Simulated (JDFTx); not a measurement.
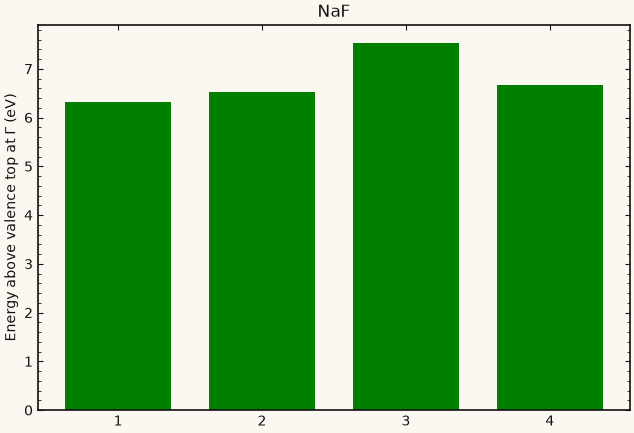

Lowest conduction level at Γ, counted from the valence-band top at Γ, by several methods on one cell of rocksalt NaF, space group Fm-3m, 2 atoms in the primitive cell, volume scaled by a factor 0.94; cubic a = 4.545 Å. All runs are without spin-orbit coupling and carry no moments. The cell is at 6 GPa in PBE.

Which column is which method? They are PBEsol, LDA, PBE and r2SCAN.

Answer. 1 is LDA; 2 is PBEsol; 3 is r2SCAN; 4 is PBE.

| method | program | Γ (eV) |
| --- | --- | --- |
| LDA | JDFTx | 6.31 |
| PBEsol | JDFTx | 6.52 |
| PBE | JDFTx | 6.67 |
| r2SCAN | JDFTx | 7.52 |

Settings. LDA: PseudoDojo-SR-LDA-0.4.1-standard with smoothed tails, 10×10×10 k mesh, 1197 eV cutoff, Fermi-Dirac smearing of 0.05 eV (JDFTx 1.7.0 (patched build)). PBEsol: PseudoDojo-SR-PBEsol-0.4.1-standard with smoothed tails, 10×10×10 k mesh, 1197 eV cutoff, Fermi-Dirac smearing of 0.05 eV (JDFTx 1.7.0 (patched build)). PBE: PseudoDojo-SR-PBE-0.5-standard, 10×10×10 k mesh, 1197 eV cutoff, Fermi-Dirac smearing of 0.05 eV (JDFTx 1.7.0 (patched build)). r2SCAN: SG15-PBE-1.2 with smoothed tails, 10×10×10 k mesh, 1361 eV cutoff, Fermi-Dirac smearing of 0.05 eV (JDFTx 1.7.0 (patched build)).

These are four of the 7 methods that were run on this cell. LDA, GGA and most meta-GGA functionals understate gaps. r2SCAN: the potentials were made for another functional.

Wall-clock times with 2 atoms in the input: PBE equation of state, 28 s on one thread; LDA equation of state, 54 s on one thread; PBEsol equation of state, 66 s on one thread; r2SCAN equation of state, 2.6 min on 2 threads. They ran on various Arm Neoverse and Intel Xeon processors. Launch command of the longest: `jdftx -c 2 -i NaF.in -o NaF.out`. The times give a sense of scale, and aren't a controlled comparison. The hosts were shared with other jobs.
